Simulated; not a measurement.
## From AlCu3 to AlNi3

System: AlCu3 (Pm-3m, 4 atoms in the cell).
Method of run A: DFT PBEsol, scalar-relativistic, plane waves, PAW, no spin polarisation.
System of run B: AlNi3 (Pm-3m, 4 atoms in the cell).

On run A: The structure was made by swapping elements on the sites of another compound; it need not be a known phase. On run B: The structure derives from a Materials Project entry. Text and figures count atoms from 1; the logs count them from 0 in places.

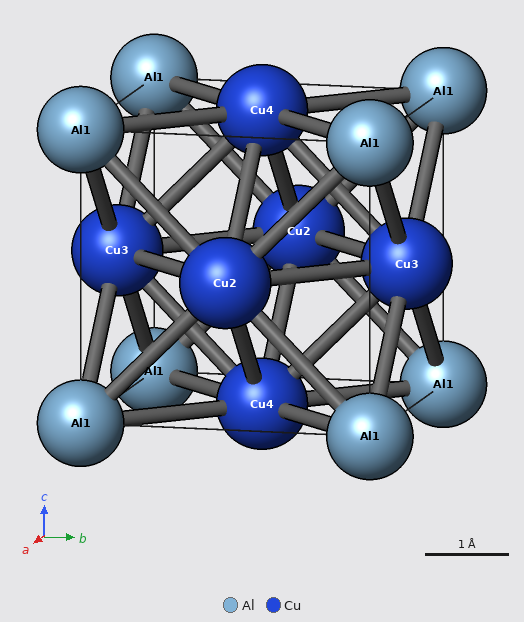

Figure 1. The input geometry (ball-and-stick view of the cell of the calculation, seen slightly off an axis; atoms are numbered from 1 in the order of the input). An atom can appear more than once, as a periodic image. Near neighbours in the periodic cell (some may lie outside the picture): Al has 12 Cu at 2.57 Å; Cu has 4 Al at 2.57 Å and 8 Cu at 2.57 Å.

Input, run A:
```yaml
crystal:
  lattice:
    - [3.6325787283, 0.0, 0.0]
    - [0.0, 3.6325787283, 0.0]
    - [0.0, 0.0, 3.6325787283]
  atoms:
    - { symbol: Al, position: [0.0, 0.0, 0.0] }
    - { symbol: Cu, position: [0.0, 0.5, 0.5] }
    - { symbol: Cu, position: [0.5, 0.0, 0.5] }
    - { symbol: Cu, position: [0.5, 0.5, 0.0] }
basis:
  ecutwfc: 420
kpoints:
  mp_grid: { grid: [12, 12, 12] }
hamiltonian:
  xc: pbesol
scf:
  occupations: { method: gaussian, width: 0.1 }
output:
  forces: true
  stress: true
  eigenvalues: true
relax:
  adjacent_minimum: "off"
  f_tol: 0.01
  max_steps: 60
  cell: { stress_tol: 0.1 }
```

Launched with:
```bash
dft run input.yaml --threads 1 --pin off --max-ram 2560MiB --backend cpu --events-out ev --progress --plain --runs-dir out
```

Hardware: 1 thread of Intel Xeon (Sapphire Rapids), 64 GiB of memory available, shared host.

Output, shortened to warnings, some set-up lines, iterations and results (run A):
```
Basis set: ecut = 420 eV, 925 PW (Γ), exchange–correlation on 50×50×50 points (8 copies of the dense FFT grid, shifted against one another)
Symmetry: 48 space group operations
k-points: 84 of 1728
Initial density: superposition of atomic densities (neutral atoms: chi_scale 0, normalization atom), corrected by the library's trained network
[...]
SCF iter   1: F=—  HF=-20291.647725 eV  |F-HF|=—  |Δ(HF+E_count)|=         —  Δρ=1.34e-2  dr2=4.23e-2  ethr=1.77e-3  ⟨swp⟩=5.4  Hψ=10731  notcnv=0  defer=35
SCF iter   2: F=—  HF=-20291.637736 eV  |F-HF|=—  |Δ(HF+E_count)|=   9.99e-3  Δρ=8.73e-4  dr2=2.23e-4  ethr=7.06e-5  ⟨swp⟩=2.0  Hψ=5464  notcnv=0  defer=93
SCF iter   3: F=—  HF=-20291.637307 eV  |F-HF|=—  |Δ(HF+E_count)|=   4.29e-4  Δρ=1.32e-3  dr2=4.24e-4  ethr=3.72e-7  ⟨swp⟩=2.0  Hψ=5424  notcnv=0  defer=93
SCF iter   4: F=—  HF=-20291.637150 eV  |F-HF|=—  |Δ(HF+E_count)|=   1.57e-4  Δρ=2.86e-4  dr2=2.73e-5  ethr=3.72e-7  ⟨swp⟩=2.1  Hψ=4124  notcnv=0  defer=93
SCF iter   5: F=—  HF=-20291.637127 eV  |F-HF|=—  |Δ(HF+E_count)|=   2.29e-5  Δρ=7.76e-5  dr2=4.27e-6  ethr=4.54e-8  ⟨swp⟩=2.0  Hψ=4354  notcnv=0  defer=93
[... 7 lines ...]
SCF iter   4: F=—  HF=-20291.637126 eV  |F-HF|=—  |Δ(HF+E_count)|=  7.93e-10  Δρ=1.22e-6  dr2=6.27e-10  ethr=3.12e-12  ⟨swp⟩=2.0  Hψ=4410  notcnv=0
SCF iter   5: F=-20291.637126 eV  HF=-20291.637126 eV  |F-HF|=8.73e-11  |Δ(HF+E_count)|=  1.35e-10  Δρ=3.56e-7  dr2=1.19e-10  ethr=1.04e-12  ⟨swp⟩=2.4  Hψ=4361  notcnv=0
SCF iter   6: F=-20291.637126 eV  HF=-20291.637126 eV  |F-HF|=2.91e-11  |Δ(HF+E_count)|=  4.37e-11  Δρ=2.25e-7  dr2=3.60e-11  ethr=1.00e-12  ⟨swp⟩=3.0  Hψ=9641  notcnv=0
SCF 2 converged in 6 iterations: F = -20291.637126 eV  dr2 = 3.60e-11
relax step   2: F+E_penalty+E_count = -20291.63712568 eV  Δ(F+E_penalty+E_count) = -2.554e-9 eV  max|allowed force component| = 6.636e-29 eV/Å  Δτ_max = 0.0000 Å  P = -0.085 …
basis re-selected at this cell: Δ(F+E_penalty+E_count) = -2.554e-9 eV, ΔP = -0.000 GPa vs the last step (what re-selecting the basis moved, of the pressure what is left beyond the Pulay correction that the steps carried, after the strain that the cell walked since its last selection, with what the …
SCF converged after 6 iterations
Free energy (F): -20291.637126 eV
Harris-Foulkes:  -20291.637126 eV  (|F-HF|=2.91e-11)
Internal energy: -20291.631857 eV  (E = F + TS)
E sigma→0 (E₀):  -20291.634491 eV
Entropy (-TS):   -0.005269 eV (-1.317 meV/atom)
Fermi energy:    15.377056 eV
--- Per-component energies (eV) ---
  E_band       = -1153.188501
  E_kinetic    = 926.433470
  E_local      = -13910.225792  (includes V_loc(G=0)·N_el)
  E_nonlocal   = 1179.895524
  E_hartree    = 6186.970126
  E_xc         = -309.159375
  E_vxc        = -378.872935  (∫ρ·V_xc dr)
  E_paw        = -5329.600957  (= ΣΔE_a)
  E_vpaw       = -1344.359091  (= ΣTr[D̂ρ^β])
  E_aug_tail   = 0.000717  (compensation charges beyond the density's cutoff)
  E_ewald      = -9036.583315
  E_core_change = 0.637746  (= ΣΔE_core)
  E_smearing   = -0.005269  (= −TS)
  E_closure    = 0.000000  (closes the sum)
  Σ components = -20291.637126   (vs F -20291.637126, Δ=0.00e0)
--- Forces (eV/Å), atoms counted from 1 ---
  atom   1  Al    -0.00000000     0.00000000     0.00000000
  atom   2  Cu     0.00000000     0.00000000     0.00000000
  atom   3  Cu     0.00000000    -0.00000000     0.00000000
  atom   4  Cu     0.00000000     0.00000000     0.00000000
  max |Σ_I F_I| component: 8.43e-29 eV/Å
--- Stress (GPa, compression-positive) ---
       -0.084819      -0.000000       0.000000
       -0.000000      -0.084819       0.000000
        0.000000       0.000000      -0.084819
  P = ⅓ Tr σ = -0.0848 GPa (-0.848 kbar)
--- Relaxed structure (1 steps of the walk, 1 accepted, 1 SCFs on fresh bases) ---
  F+E_penalty+E_count = -20291.63712568 eV   max|allowed force component| = 6.636e-29 eV/Å   (the final SCF, on the basis selected at the relaxed cell)
  cell:  # Å, volume = 47.9342 Å³
    - [3.6325787283, 0.0, 0.0]
    - [0.0, 3.6325787283, 0.0]
    - [0.0, 0.0, 3.6325787283]
  atoms:
    - { symbol: Al, position: [0.0, 0.0, 0.0] }
    - { symbol: Cu, position: [0.0, 0.5, 0.5] }
    - { symbol: Cu, position: [0.5, 0.0, 0.5] }
    - { symbol: Cu, position: [0.5, 0.5, 0.0] }
```

The input of run B differs as follows (lines with − go, lines with + come):
```diff
-    - [3.6325787283, 0.0, 0.0]
-    - [0.0, 3.6325787283, 0.0]
-    - [0.0, 0.0, 3.6325787283]
+    - [3.5230547267, 0.0, 0.0]
+    - [0.0, 3.5230547267, 0.0]
+    - [0.0, 0.0, 3.5230547267]
-    - { symbol: Cu, position: [0.0, 0.5, 0.5] }
-    - { symbol: Cu, position: [0.5, 0.0, 0.5] }
-    - { symbol: Cu, position: [0.5, 0.5, 0.0] }
+    - { symbol: Ni, position: [0.0, 0.5, 0.5], spin: 0.29 }
+    - { symbol: Ni, position: [0.5, 0.0, 0.5], spin: 0.29 }
+    - { symbol: Ni, position: [0.5, 0.5, 0.0], spin: 0.29 }
+  populations: true
+magnetization:
+  spin_polarized: true
-  f_tol: 0.01
-  max_steps: 60
-  cell: { stress_tol: 0.1 }
+  f_tol: 0.005
+  max_steps: 80
+  cell: { stress_tol: 0.05 }
```

What does this change do to the results?

The total energies belong to different systems, so their difference says nothing on which is more stable or more accurate. The volume per atom goes from 11.98 to 10.90 Å³. With spin allowed, the absolute moment of the cell comes to 0.85 μB. The SCF takes 39 iterations over all geometry steps against 13. On the same kind of shared host run B took about 4.9 times as long. The two runs start from different initial densities, which also moves the count.

Output, shortened to warnings, some set-up lines, iterations and results (run B):
```
Basis set: ecut = 420 eV, 847 PW (Γ), exchange–correlation on 48×48×48 points (8 copies of the dense FFT grid, shifted against one another)
Symmetry: 48 space group operations
k-points: 84 of 1728
Initial density: superposition of atomic densities (chi_scale 0.1, normalization cell)
[...]
SCF iter   1: F=—  HF=-17938.753924 eV  |F-HF|=—  |Δ(HF+E_count)|=         —  Δρ=5.93e-2 (↑5.05e-2 ↓5.93e-2)  dr2=2.87e0  dr2_m=1.74e-2  M=0.722 μB ∫|m|=0.869 μB  β_m=0.30  …
SCF iter   2: F=—  HF=-17937.829460 eV  |F-HF|=—  |Δ(HF+E_count)|=   9.24e-1  Δρ=2.07e-2 (↑2.07e-2 ↓1.95e-2)  dr2=3.62e-1  dr2_m=1.88e-2  M=0.804 μB ∫|m|=0.923 μB  β_m=0.29  …
SCF iter   3: F=—  HF=-17938.899605 eV  |F-HF|=—  |Δ(HF+E_count)|=    1.07e0  Δρ=1.85e-2 (↑1.85e-2 ↓1.58e-2)  dr2=3.61e-1  dr2_m=1.32e-2  M=0.807 μB ∫|m|=0.935 μB  β_m=0.56  …
SCF iter   4: F=—  HF=-17940.885972 eV  |F-HF|=—  |Δ(HF+E_count)|=    1.99e0  Δρ=2.13e-2 (↑2.13e-2 ↓2.08e-2)  dr2=6.82e-1  dr2_m=8.83e-4  M=0.767 μB ∫|m|=0.923 μB  β_m=0.39  …
SCF iter   5: F=-17941.195474 eV  HF=-17941.313841 eV  |F-HF|=1.18e-1  |Δ(HF+E_count)|=   4.28e-1  Δρ=1.01e-2 (↑1.01e-2 ↓8.59e-3)  dr2=8.12e-2  dr2_m=4.68e-4  M=0.745 μB …
[... 37 lines ...]
SCF iter   6: F=—  HF=-17941.253182 eV  |F-HF|=—  |Δ(HF+E_count)|=  4.87e-10  Δρ=1.51e-7 (↑1.51e-7 ↓1.33e-7)  dr2=2.03e-11  dr2_m=5.46e-12  M=0.688 μB ∫|m|=0.851 μB  β_m=0.77 …
SCF iter   7: F=—  HF=-17941.253182 eV  |F-HF|=—  |Δ(HF+E_count)|=  6.18e-11  Δρ=9.58e-8 (↑9.58e-8 ↓2.23e-8)  dr2=3.32e-12  dr2_m=6.61e-13  M=0.688 μB ∫|m|=0.851 μB  β_m=0.88 …
SCF iter   8: F=-17941.253182 eV  HF=-17941.253182 eV  |F-HF|=1.09e-11  |Δ(HF+E_count)|=  3.64e-12  Δρ=1.79e-8 (↑1.18e-8 ↓1.79e-8)  dr2=1.65e-13  dr2_m=4.98e-14  M=0.688 μB …
SCF 4 converged in 8 iterations: F = -17941.253182 eV  dr2 = 1.65e-13
relax step   4: F+E_penalty+E_count = -17941.25318178 eV  Δ(F+E_penalty+E_count) = +5.429e-5 eV  max|allowed force component| = 1.568e-29 eV/Å  Δτ_max = 0.0000 Å  P = +0.003 …
basis re-selected at this cell: Δ(F+E_penalty+E_count) = +5.429e-5 eV, ΔP = +0.001 GPa vs the last step (what re-selecting the basis moved, of the pressure what is left beyond the Pulay correction that the steps carried, after the strain that the cell walked since its last selection, with what the …
SCF converged after 8 iterations
Magnetization: 0.6882 μB (28.8441 up, 28.1559 down)
Absolute magnetization: 0.8514 μB (∫|ρ↑−ρ↓|, with the PAW one-centre terms)
Spin contamination: 0.0079 ħ² per cell (⟨S²⟩ above its minimum at these occupations)
Per-site moments (μB) at R_I (Å): [(-0.01524655922314166, 1.026454289578086), (0.2535575979316901, 1.026454289578086), (0.25355759793169014, 1.026454289578086), (0.2535575979316905, 1.026454289578086)]
Free energy (F): -17941.253182 eV
Harris-Foulkes:  -17941.253182 eV  (|F-HF|=1.09e-11)
Internal energy: -17941.236421 eV  (E = F + TS)
E sigma→0 (E₀):  -17941.244801 eV
Entropy (-TS):   -0.016761 eV (-4.190 meV/atom)
Fermi energy:    16.376884 eV
--- Per-component energies (eV) ---
  E_band       = -902.034557
  E_kinetic    = 880.221475
  E_local      = -11850.041558  (includes V_loc(G=0)·N_el)
  E_nonlocal   = 1919.592103
  E_hartree    = 5043.324964
  E_xc         = -296.379171
  E_vxc        = -361.779861  (∫ρ·V_xc dr)
  E_paw        = -5240.942383  (= ΣΔE_a)
  E_vpaw       = -1576.678267  (= ΣTr[D̂ρ^β])
  E_aug_tail   = 0.001585  (compensation charges beyond the density's cutoff)
  E_ewald      = -8397.624441
  E_core_change = 0.611006  (= ΣΔE_core)
  E_smearing   = -0.016761  (= −TS)
  E_closure    = -0.000000  (closes the sum)
  Σ components = -17941.253182   (vs F -17941.253182, Δ=0.00e0)
--- Forces (eV/Å), atoms counted from 1 ---
  atom   1  Al    -0.00000000    -0.00000000     0.00000000
  atom   2  Ni     0.00000000    -0.00000000    -0.00000000
  atom   3  Ni     0.00000000    -0.00000000     0.00000000
  atom   4  Ni     0.00000000    -0.00000000     0.00000000
  max |Σ_I F_I| component: 5.51e-29 eV/Å
--- Stress (GPa, compression-positive) ---
        0.003438       0.000000       0.000000
        0.000000       0.003438       0.000000
        0.000000       0.000000       0.003438
  P = ⅓ Tr σ = 0.0034 GPa (0.034 kbar)
--- Relaxed structure (3 steps of the walk, 3 accepted, 1 SCFs on fresh bases) ---
[...]
```

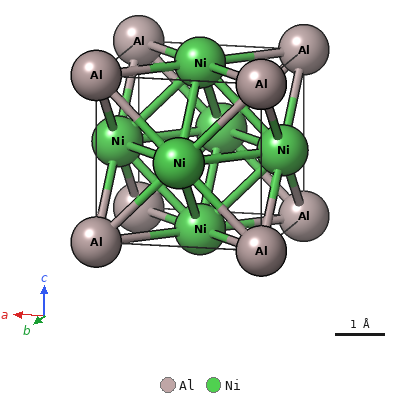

Figure 2. The input structure of run B (ball-and-stick view of the cell of the calculation, seen at an oblique angle). An atom can appear more than once, as a periodic image.

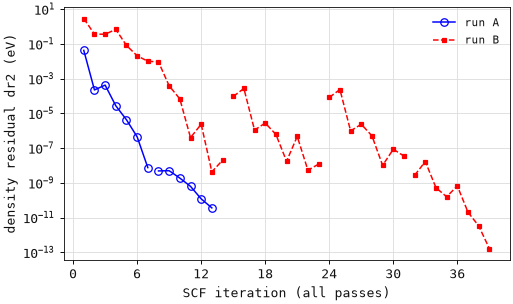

Figure 3. Convergence of the two runs: density residual dr2 against the SCF iteration. A break in a curve parts two SCF passes. Run A takes 13 iterations in all, and run B takes 39.

The two runs side by side:

```csv
quantity,run A,run B
outcome,converged,converged
free energy per atom (eV),−5072.9093,−4485.3133
"energy per atom, smearing taken to zero (eV)",−5072.9086,−4485.3112
gap on the mesh (eV),0.00,0.00
pressure (GPa),−0.08,0.00
volume per atom (Å³),11.98,10.90
largest force (eV/Å),0.000,0.000
SCF iterations,13,39
irreducible k-points,84,84
net moment of the cell (μB),–,0.69
absolute moment of the cell (μB),–,0.85
wall time (shared host),11 s,56 s
```
